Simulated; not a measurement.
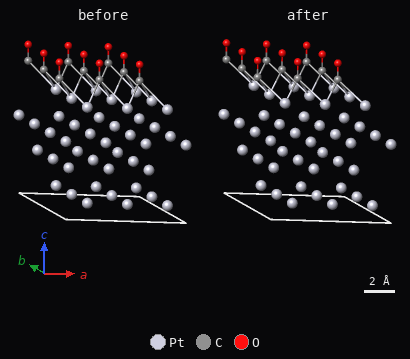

The structure of a slab of composition Pt$_{4}$CO (cut from the Fm-3m phase) before (left) and after (right) a constrained relaxation, at one scale.

Style: ball-and-stick. Shown: the 3 × 3 repeat of the cell, outlined in the plane, without the vacuum, slightly off an axis.

Case: CO put at a bridge Pt-Pt site. The slab is the (1 1 1) face of Pt with CO on it. 2 atoms are held fixed.

The calculation used DFT PBEsol, scalar-relativistic, plane waves, PAW. Set-up: plane-wave cutoff 420 eV; k-point mesh 12 × 12 × 1; occupations gaussian; smearing width 0.1 eV; no spin polarisation; dipole correction; atoms relaxed in a fixed cell; force threshold 0.03 eV/Å; at most 70 steps.

**Summarise the run.**

After 8 accepted moves (10 points after the start) the energy has fallen by 0.299 eV per cell of the calculation. The largest force component left free by the constraints goes from 2.7 to 0.027 eV/Å. 2 steps only repeated the SCF at the same geometry. The forces were under the threshold at step 4 (counted from 0), but the run went on from there. The atom that moves furthest is a Pt atom (0.65 Å at 73° to the normal (+c side)). Largest moves by element: Pt 0.65 Å, C 0.59 Å, O 0.58 Å. The lattice vectors keep their values. Near-neighbour distances that change, for instance: C–Pt 2.177 → 2.036 Å, C–Pt 2.929 → 2.797 Å, C–O 1.150 → 1.163 Å. Among the angles between lasting bonds that change: C–Pt–C 79.0° → 85.8°, Pt–C–Pt 79.0° → 85.8°, Pt–C–O 140.5° → 137.1°.

Limits of the set-up: the periodic images lie only 2.8 Å apart, so the values are limited by the cell's size.

Time and hardware: the PBEsol relaxation behind this (6 atoms in its input) needed 2.4 min (wall time) on 2 threads of Intel Xeon 6975P-C (Granite Rapids), with a peak memory of 0.67 GiB. The command was `dft run input.yaml --threads 2 --pin off --max-ram 5120MiB --backend cpu --events-out ev --progress --plain --runs-dir out`. The host was shared, so the time is rough. The program was a development build.
